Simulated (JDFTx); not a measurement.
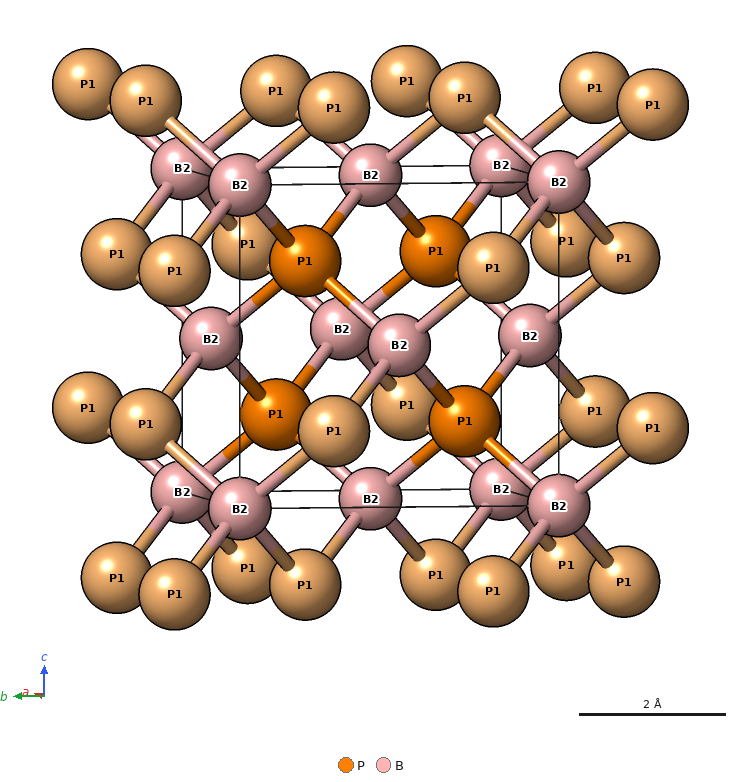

The structure (ball-and-stick view of the cell 4 times as large as that of the calculation, set on its symmetry axes, seen at an oblique angle; neighbours outside the cell are drawn fainter; atoms are numbered from 1 in the order of the input). An atom can appear more than once, as a periodic image. Near neighbours in the periodic cell (some may lie outside the picture): P has 4 B at 1.92 Å; B has 4 P at 1.92 Å.

**Single-point calculation at one volume of an equation of state, with input and output: BP**

BP (2 atoms in the cell), computed with Kohn-Sham DFT of a periodic cell, PBEsol, PseudoDojo-SR-PBEsol-0.4.1-standard, no spin polarisation (JDFTx 1.7.0 (patched build)).

The structure derives from an entry of the Crystallography Open Database. It belongs to a series of runs on one base structure; here: volume scaled by 0.94.

**The program's output**
```
*************** JDFTx 1.7.0 (patched build) ***************

Input parsed successfully to the following command list (including defaults):
[... the input with its defaults ...]

---------- Setting up symmetries ----------

Found 48 point-group symmetries of the bravais lattice
Found 24 space-group symmetries with basis
Applied RMS atom displacement 0 bohrs to make symmetries exact.

---------- Initializing the Grid ----------
R =
[            0      4.20026      4.20026  ]
[      4.20026            0      4.20026  ]
[      4.20026      4.20026            0  ]
unit cell volume = 148.203
G =
[  -0.747952   0.747952   0.747952  ]
[   0.747952  -0.747952   0.747952  ]
[   0.747952   0.747952  -0.747952  ]
Minimum fftbox size, Smin = [  48  48  48  ]
Chosen fftbox size, S = [  48  48  48  ]

---------- Initializing tighter grid for wavefunction operations ----------
R =
[            0      4.20026      4.20026  ]
[      4.20026            0      4.20026  ]
[      4.20026      4.20026            0  ]
unit cell volume = 148.203
G =
[  -0.747952   0.747952   0.747952  ]
[   0.747952  -0.747952   0.747952  ]
[   0.747952   0.747952  -0.747952  ]
Minimum fftbox size, Smin = [  36  36  36  ]
Chosen fftbox size, S = [  36  36  36  ]

---------- Exchange Correlation functional ----------
Initalized PBEsol GGA exchange.
Initalized PBEsol GGA correlation.

---------- Setting up pseudopotentials ----------
Width of ionic core gaussian charges (only for fluid interactions / plotting) set to 0

Reading pseudopotential file 'pseudo/P.upf':
  'P' pseudopotential, 'PBESOL' functional
  Generated using ONCVPSP code by D. R. Hamann
  5 valence electrons, 2 orbitals, 6 projectors, 1001 radial grid points, with lMax = 2
    3S    l: 0   occupation:  2.0   eigenvalue: -0.511448
    3P    l: 1   occupation:  3.0   eigenvalue: -0.201377
  Core radius for overlap checks: 1.66 bohrs.

Reading pseudopotential file 'pseudo/B.upf':
  'B' pseudopotential, 'PBESOL' functional
  Generated using ONCVPSP code by D. R. Hamann
  3 valence electrons, 2 orbitals, 4 projectors, 1001 radial grid points, with lMax = 1
    2S    l: 0   occupation:  2.0   eigenvalue: -0.344017
    2P    l: 1   occupation:  1.0   eigenvalue: -0.130657
  Core radius for overlap checks: 1.18 bohrs.

Initialized 2 species with 2 total atoms.

Folded 1 k-points by 10x10x10 to 1000 k-points.

---------- Setting up k-points, bands, fillings ----------
Adding inversion symmetry to k-mesh for non-inversion-symmetric unit cell.
Reduced to 47 k-points under symmetry.
Computing the number of bands and number of electrons
Calculating initial fillings.
nElectrons:   8.000000   nBands: 9   nStates: 47

----- Setting up reduced wavefunction bases (one per k-point) -----
average nbasis = 1658.361 , ideal nbasis = 1658.163

---------- Setting up ewald sum ----------
Optimum gaussian width for ewald sums = 1.907685 bohr.
Real space sum over 1331 unit cells with max indices [  5  5  5  ]
Reciprocal space sum over 2197 terms with max indices [  6  6  6  ]

---------- Allocating electronic variables ----------
Initializing wave functions:  linear combination of atomic orbitals
Note: number of bands (9) exceeds available atomic orbitals (8)
P pseudo-atom occupations:   s ( 2 )  p ( 3 )
B pseudo-atom occupations:   s ( 2 )  p ( 1 )
	FillingsUpdate:  mu: +0.434666610  nElectrons: 8.000000
LCAOMinimize: Iter:   0  F: -9.4012020777040455  |grad|_K:  4.345e-03  alpha:  1.000e+00
	FillingsUpdate:  mu: +0.430575675  nElectrons: 8.000000
LCAOMinimize: Iter:   1  F: -9.4176198123787458  |grad|_K:  1.965e-04  alpha:  4.728e-01  linmin:  3.960e-01  cgtest: -5.291e-01
	FillingsUpdate:  mu: +0.430212878  nElectrons: 8.000000
[... 5 lines of inner loops ...]
LCAOMinimize: Iter:   4  F: -9.4176767039245082  |grad|_K:  4.566e-08  alpha:  9.378e-01  linmin: -1.261e-03  cgtest:  1.090e-03
	FillingsUpdate:  mu: +0.430401383  nElectrons: 8.000000
LCAOMinimize: Iter:   5  F: -9.4176767039266309  |grad|_K:  8.819e-09  alpha:  5.049e-01  linmin:  3.274e-02  cgtest: -6.174e-02
LCAOMinimize: Converged (|Delta F|<1.000000e-06 for 2 iters).

-------- Electronic minimization -----------
Will mix electronic density at each iteration.
	FillingsUpdate:  mu: +0.430401383  nElectrons: 8.000000
	FillingsUpdate:  mu: +0.379992145  nElectrons: 8.000000
SCF: Cycle:  0   F: -9.486632283553753   dF: -6.896e-02   |Residual|: 6.519e-02   |deigs|: 1.731e-01
	FillingsUpdate:  mu: +0.383372632  nElectrons: 8.000000
SCF: Cycle:  1   F: -9.488635686882784   dF: -2.003e-03   |Residual|: 3.572e-02   |deigs|: 1.245e-02
	FillingsUpdate:  mu: +0.388165417  nElectrons: 8.000000
SCF: Cycle:  2   F: -9.488966339221667   dF: -3.307e-04   |Residual|: 3.187e-03   |deigs|: 5.013e-03
	FillingsUpdate:  mu: +0.388340565  nElectrons: 8.000000
SCF: Cycle:  3   F: -9.488972924922004   dF: -6.586e-06   |Residual|: 1.638e-03   |deigs|: 8.241e-04
	FillingsUpdate:  mu: +0.388538910  nElectrons: 8.000000
SCF: Cycle:  4   F: -9.488973906560116   dF: -9.816e-07   |Residual|: 4.245e-04   |deigs|: 2.955e-04
	FillingsUpdate:  mu: +0.388542369  nElectrons: 8.000000
SCF: Cycle:  5   F: -9.488974312465379   dF: -4.059e-07   |Residual|: 1.341e-04   |deigs|: 2.056e-04
	FillingsUpdate:  mu: +0.388533117  nElectrons: 8.000000
SCF: Cycle:  6   F: -9.488974398119019   dF: -8.565e-08   |Residual|: 3.470e-05   |deigs|: 1.616e-04
	FillingsUpdate:  mu: +0.388539628  nElectrons: 8.000000
SCF: Cycle:  7   F: -9.488974432565689   dF: -3.445e-08   |Residual|: 1.700e-05   |deigs|: 1.438e-04
	FillingsUpdate:  mu: +0.388539477  nElectrons: 8.000000
SCF: Cycle:  8   F: -9.488974442042805   dF: -9.477e-09   |Residual|: 6.114e-06   |deigs|: 1.167e-04
	FillingsUpdate:  mu: +0.388539405  nElectrons: 8.000000
SCF: Cycle:  9   F: -9.488974446608836   dF: -4.566e-09   |Residual|: 3.193e-06   |deigs|: 1.925e-04
	FillingsUpdate:  mu: +0.388539130  nElectrons: 8.000000
SCF: Cycle: 10   F: -9.488974447794014   dF: -1.185e-09   |Residual|: 2.382e-06   |deigs|: 1.133e-04
	FillingsUpdate:  mu: +0.388539184  nElectrons: 8.000000
SCF: Cycle: 11   F: -9.488974448492337   dF: -6.983e-10   |Residual|: 1.672e-06   |deigs|: 2.936e-04
	FillingsUpdate:  mu: +0.388539156  nElectrons: 8.000000
SCF: Cycle: 12   F: -9.488974448638146   dF: -1.458e-10   |Residual|: 7.642e-07   |deigs|: 2.042e-04
SCF: Converged (|Delta E|<1.000000e-09 for 2 iters).

Setting wave functions to eigenvectors of Hamiltonian

# Stress tensor in Cartesian coordinates [Eh/a0^3]:
[ -0.000317496            0            0  ]
[            0 -0.000317496            0  ]
[            0            0 -0.000317496  ]

# Ionic positions in lattice coordinates:
ion P   0.750000000000000   0.750000000000000   0.750000000000000 1
ion B   0.000000000000000   0.000000000000000   0.000000000000000 1

# Forces in Cartesian coordinates:
force P   0.000000000000000  -0.000000000000000   0.000000000000000 1
force B  -0.000000000000000  -0.000000000000000   0.000000000000000 1

# Energy components:
   Eewald =      -10.7102578091570990
       EH =        0.5912951190067391
     Eloc =       -2.2632877010455807
      Enl =        1.0837239824408611
      Exc =       -3.3433875796093360
 Exc_core =        0.4000207379433797
       KE =        4.7529188120181498
-------------------------------------
     Etot =       -9.4889744384028880
       TS =        0.0000000102352586
-------------------------------------
        F =       -9.4889744486381460

IonicMinimize: Iter:   0  F: -9.488974448638146  |grad|_K:        nan
IonicMinimize: None of the convergence criteria satisfied after 0 iterations.

#--- Lowdin population analysis ---
# oxidation-state P +0.765
# oxidation-state B -0.707

Dumping 'run.eigStats' ...
	eMin: -0.220275 at state 0 ( [ +0.000000 +0.000000 +0.000000 ] spin 0 )
	HOMO: +0.369856 at state 0 ( [ +0.000000 +0.000000 +0.000000 ] spin 0 )
	mu  : +0.388539
	LUMO: +0.408734 at state 27 ( [ +0.000000 +0.400000 +0.400000 ] spin 0 )
	eMax: +0.954109 at state 30 ( [ +0.000000 +0.500000 +0.500000 ] spin 0 )
	HOMO-LUMO gap: +0.038879
	Optical gap  : +0.127164 at state 0 ( [ +0.000000 +0.000000 +0.000000 ] spin 0 )
Done!
```

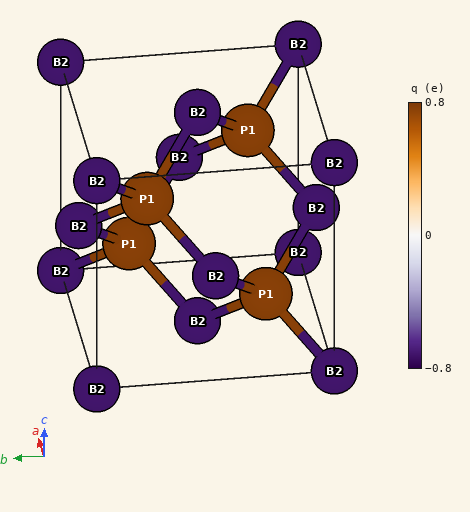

Löwdin charges, as the colour of each atom (ball-and-stick view of the cell 4 times as large as that of the calculation, set on its symmetry axes, seen at an oblique angle; atoms are numbered from 1 in the order of the input). By element: P +0.77 and B −0.71 e.

This output came from the following input.

**Input**
```
lattice \
    0.0000000000     4.2002581270     4.2002581270 \
    4.2002581270     0.0000000000     4.2002581270 \
    4.2002581270     4.2002581270     0.0000000000
coords-type Lattice
ion P      0.7500000000     0.7500000000     0.7500000000 1
ion B      0.0000000000     0.0000000000     0.0000000000 1

ion-species pseudo/P.upf
ion-species pseudo/B.upf
elec-cutoff 38 304
elec-ex-corr gga-PBEsol
kpoint-folding 10 10 10
elec-smearing Fermi 0.0018374661
elec-n-bands 9
electronic-SCF nIterations 100 energyDiffThreshold 1e-09
electronic-minimize nIterations 30 energyDiffThreshold 1e-7
forces-output-coords Cartesian

dump-name run.$VAR
dump End Ecomponents EigStats BandEigs Kpoints Forces Stress
```

Launch command:
```bash
jdftx -c 1 -i BP.in -o BP.out
```

**Key numbers**

```csv
quantity,value
outcome,converged
space group (tolerance 0.01 Å),F-43m (216)
electrons treated,8
free energy,−258.2081 eV
gap on the k-point mesh,1.06 eV
pressure,9.34 GPa
largest force (length of the vector),under 0.001 eV/Å
hardware,"1 thread of Arm Neoverse V1, 24 GiB of memory available, shared host"
wall time,43 s
peak memory,0.08 GiB
```

The cell is under a pressure of 9.3 GPa at this level, so it is not at its equilibrium volume.
